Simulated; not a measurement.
# Energy of CoSi along a shift of atoms along one path

System: CoSi (8 atoms in the cell).
Method: DFT PBE, scalar-relativistic, plane waves, PAW, no spin polarisation.

The 8 runs differ only in the geometry, by a shift of atoms along one path in a fixed cell. The shift s is measured from run 5: Co2 moves along the Cartesian direction (−0.58, −0.58, 0.58), and Co1, Co3, Co4, Si5, Si6, Si7 and Si8 with it in fixed proportion. The structure derives from an entry of the Crystallography Open Database.

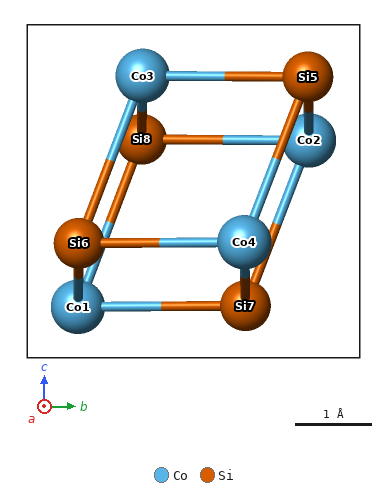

Figure 1. The structure of run 5 (ball-and-stick view of the cell of the calculation, along the a axis; atoms are numbered from 1 in the order of the input). An atom can appear more than once, as a periodic image.

**Input of run 5**
```yaml
crystal:
  lattice:
    - [4.4308490675, 0.0, 0.0]
    - [0.0, 4.4308490675, 0.0]
    - [0.0, 0.0, 4.4308490675]
  atoms:
    - { symbol: Co, position: [0.1528370562, 0.1528370562, 0.1528370562] }
    - { symbol: Co, position: [0.3471629438, 0.8471629438, 0.6528370562] }
    - { symbol: Co, position: [0.6528370562, 0.3471629438, 0.8471629438] }
    - { symbol: Co, position: [0.8471629438, 0.6528370562, 0.3471629438] }
    - { symbol: Si, position: [0.8438205509, 0.8438205509, 0.8438205509] }
    - { symbol: Si, position: [0.6561794491, 0.1561794491, 0.3438205509] }
    - { symbol: Si, position: [0.3438205509, 0.6561794491, 0.1561794491] }
    - { symbol: Si, position: [0.1561794491, 0.3438205509, 0.6561794491] }
basis:
  ecutwfc: 420
kpoints:
  mp_grid: { grid: [10, 10, 10] }
hamiltonian:
  xc: pbe
scf:
  occupations: { method: gaussian, width: 0.15 }
output:
  forces: true
  stress: true
  eigenvalues: true
```

Command:
```bash
dft run input.yaml --threads 2 --pin off --max-ram 5120MiB --backend cpu --events-out ev --progress --plain --runs-dir out
```

Lattice vectors (Å) and fractional positions of run 5:
```
   4.430849    0.000000    0.000000
   0.000000    4.430849    0.000000
   0.000000    0.000000    4.430849
Co  0.152837  0.152837  0.152837
Co  0.347163  0.847163  0.652837
Co  0.652837  0.347163  0.847163
Co  0.847163  0.652837  0.347163
Si  0.843821  0.843821  0.843821
Si  0.656179  0.156179  0.343821
Si  0.343821  0.656179  0.156179
Si  0.156179  0.343821  0.656179
```

Run 7 differs from it as follows:
```diff
-    - { symbol: Co, position: [0.1528370562, 0.1528370562, 0.1528370562] }
-    - { symbol: Co, position: [0.3471629438, 0.8471629438, 0.6528370562] }
-    - { symbol: Co, position: [0.6528370562, 0.3471629438, 0.8471629438] }
-    - { symbol: Co, position: [0.8471629438, 0.6528370562, 0.3471629438] }
-    - { symbol: Si, position: [0.8438205509, 0.8438205509, 0.8438205509] }
-    - { symbol: Si, position: [0.6561794491, 0.1561794491, 0.3438205509] }
-    - { symbol: Si, position: [0.3438205509, 0.6561794491, 0.1561794491] }
-    - { symbol: Si, position: [0.1561794491, 0.3438205509, 0.6561794491] }
+    - { symbol: Co, position: [0.1587006642, 0.1587006642, 0.1587006642] }
+    - { symbol: Co, position: [0.3412993358, 0.8412993358, 0.6587006642] }
+    - { symbol: Co, position: [0.6587006642, 0.3412993358, 0.8412993358] }
+    - { symbol: Co, position: [0.8412993358, 0.6587006642, 0.3412993358] }
+    - { symbol: Si, position: [0.8443161812, 0.8443161812, 0.8443161812] }
+    - { symbol: Si, position: [0.6556838188, 0.1556838188, 0.3443161812] }
+    - { symbol: Si, position: [0.3443161812, 0.6556838188, 0.1556838188] }
+    - { symbol: Si, position: [0.1556838188, 0.3443161812, 0.6556838188] }
```

**Results, with one run withheld**

| run | shift s of Co2 (Å) | free energy per atom, from the lowest run given (meV) | pressure (GPa) | force along the path (eV/Å) |
| --- | --- | --- | --- | --- |
| 1 | −0.1800 | 24.09 | 3.96 | 3.451 |
| 2 | −0.1500 | 12.83 | 2.61 | 2.561 |
| 3 | −0.0900 | 0.00 | 0.62 | 0.865 |
| 4 | −0.0300 | 0.12 | −0.39 | −0.932 |
| 5 | 0.0000 | 5.47 | −0.49 | −1.937 |
| 6 | 0.0300 | 14.77 | −0.31 | −3.041 |
| 7 | 0.0450 | ? | ? | ? |
| 8 | 0.0600 | 28.42 | 0.15 | −4.256 |

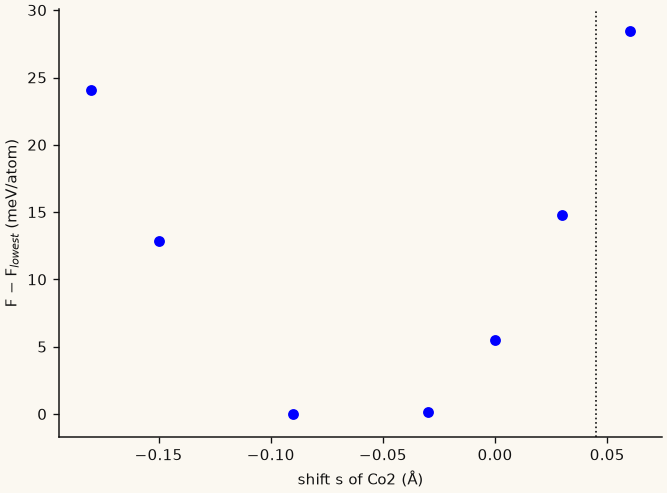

Figure 2. Free energy per atom of the runs given; the dotted line marks run 7.

What should run 7 give?

A cubic polynomial in the coordinate, fitted to the 7 runs given, misses them by at most 0.17 meV per atom. With x = s + 0.0514, it reads F = −1.6232 + 34.401 x + 1971.8 x² + 1204.8 x³ (meV per atom). At run 7 it gives 21.10 meV per atom, and the run itself gives 21.03. The slope of the fit gives a force −dF/ds of −3.585 eV/Å along the path (summed over the atoms that move), and the printed forces give −3.634 eV/Å. The fit has its minimum at s = −0.0602 Å.

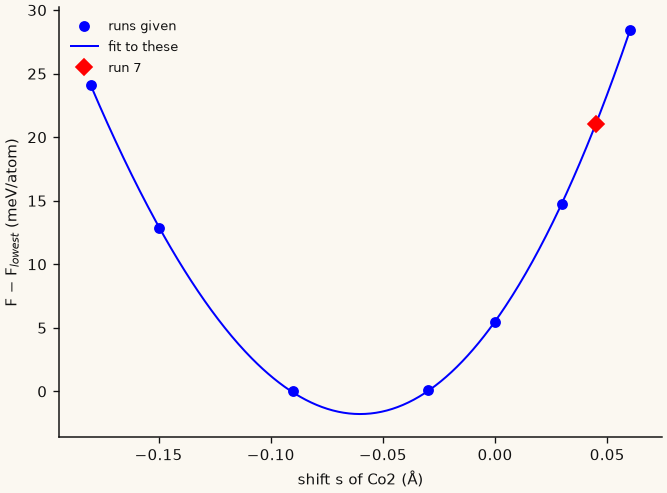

Figure 3. The fit and the withheld run.

**Output, shortened to warnings, some set-up lines, iterations and results (run 7)**
```
Basis set: ecut = 420 eV, 1743 PW (Γ), exchange–correlation on 60×60×60 points (8 copies of the dense FFT grid, shifted against one another)
Symmetry: 12 space group operations
k-points: 76 of 1000 (time reversal used)
Initial density: superposition of atomic densities (neutral atoms: chi_scale 0, normalization atom), corrected by the library's trained network
[...]
SCF iter   1: F=—  HF=-23052.516810 eV  |F-HF|=—  |Δ(HF+E_count)|=         —  Δρ=5.81e-3  dr2=8.86e-3  ethr=1.77e-3  ⟨swp⟩=6.6  Hψ=15017  notcnv=0  defer=3
SCF iter   2: F=—  HF=-23052.516744 eV  |F-HF|=—  |Δ(HF+E_count)|=   6.61e-5  Δρ=2.59e-3  dr2=1.50e-3  ethr=1.05e-5  ⟨swp⟩=2.1  Hψ=6409  notcnv=0  defer=3
SCF iter   3: F=—  HF=-23052.516791 eV  |F-HF|=—  |Δ(HF+E_count)|=   4.68e-5  Δρ=9.71e-4  dr2=2.70e-4  ethr=1.78e-6  ⟨swp⟩=2.1  Hψ=4770  notcnv=0  defer=3
SCF iter   4: F=—  HF=-23052.516860 eV  |F-HF|=—  |Δ(HF+E_count)|=   6.85e-5  Δρ=2.21e-4  dr2=1.99e-5  ethr=3.21e-7  ⟨swp⟩=2.2  Hψ=5684  notcnv=0  defer=3
SCF iter   5: F=—  HF=-23052.516783 eV  |F-HF|=—  |Δ(HF+E_count)|=   7.68e-5  Δρ=3.88e-5  dr2=1.03e-6  ethr=2.36e-8  ⟨swp⟩=2.8  Hψ=5647  notcnv=0  defer=3
SCF iter   6: F=-23052.516783 eV  HF=-23052.516783 eV  |F-HF|=1.91e-8  |Δ(HF+E_count)|=   1.49e-7  Δρ=7.25e-6  dr2=3.61e-8  ethr=1.19e-10  ⟨swp⟩=7.6  Hψ=17537  notcnv=0
SCF 1 converged in 6 iterations: F = -23052.516783 eV  dr2 = 3.61e-8
SCF converged after 6 iterations
Free energy (F): -23052.516783 eV
Harris-Foulkes:  -23052.516783 eV  (|F-HF|=1.91e-8)
Internal energy: -23052.500785 eV  (E = F + TS)
E sigma→0 (E₀):  -23052.508784 eV
Entropy (-TS):   -0.015998 eV (-2.000 meV/atom)
Fermi energy:    16.619132 eV
--- Per-component energies (eV) ---
  E_band       = -947.559702
  E_kinetic    = 2011.809127
  E_local      = -14153.021095  (includes V_loc(G=0)·N_el)
  E_nonlocal   = 1920.055789
  E_hartree    = 6138.790736
  E_xc         = -869.791973
  E_vxc        = -1025.740920  (∫ρ·V_xc dr)
  E_paw        = -8118.514789  (= ΣΔE_a)
  E_vpaw       = -1978.261804  (= ΣTr[D̂ρ^β])
  E_aug_tail   = 0.000298  (compensation charges beyond the density's cutoff)
  E_ewald      = -9981.828876
  E_smearing   = -0.015998  (= −TS)
  E_closure    = -0.000000  (closes the sum)
  Σ components = -23052.516783   (vs F -23052.516783, Δ=0.00e0)
--- Forces (eV/Å), atoms counted from 1 ---
  atom   1  Co    -0.51827241    -0.51827241    -0.51827241
  atom   2  Co     0.51827241     0.51827241    -0.51827241
  atom   3  Co    -0.51827241     0.51827241     0.51827241
  atom   4  Co     0.51827241    -0.51827241     0.51827241
  atom   5  Si    -0.07389245    -0.07389245    -0.07389245
  atom   6  Si     0.07389245     0.07389245    -0.07389245
  atom   7  Si    -0.07389245     0.07389245     0.07389245
  atom   8  Si     0.07389245    -0.07389245     0.07389245
  max |Σ_I F_I| component: 1.80e-16 eV/Å
--- Stress (GPa, compression-positive) ---
       -0.118380      -0.000000       0.000000
       -0.000000      -0.118380       0.000000
        0.000000       0.000000      -0.118380
  P = ⅓ Tr σ = -0.1184 GPa (-1.184 kbar)
```

Notes: The run has no spin polarisation, so a magnetic state may lie lower.

Time and hardware: 8 timed runs behind this (PBE single point; inputs of 8 atoms) took 11 to 15 s of wall time each (median 13 s), on 2 threads of Intel Xeon at 2.7 GHz. The hosts were shared with other jobs. The program was a development build.
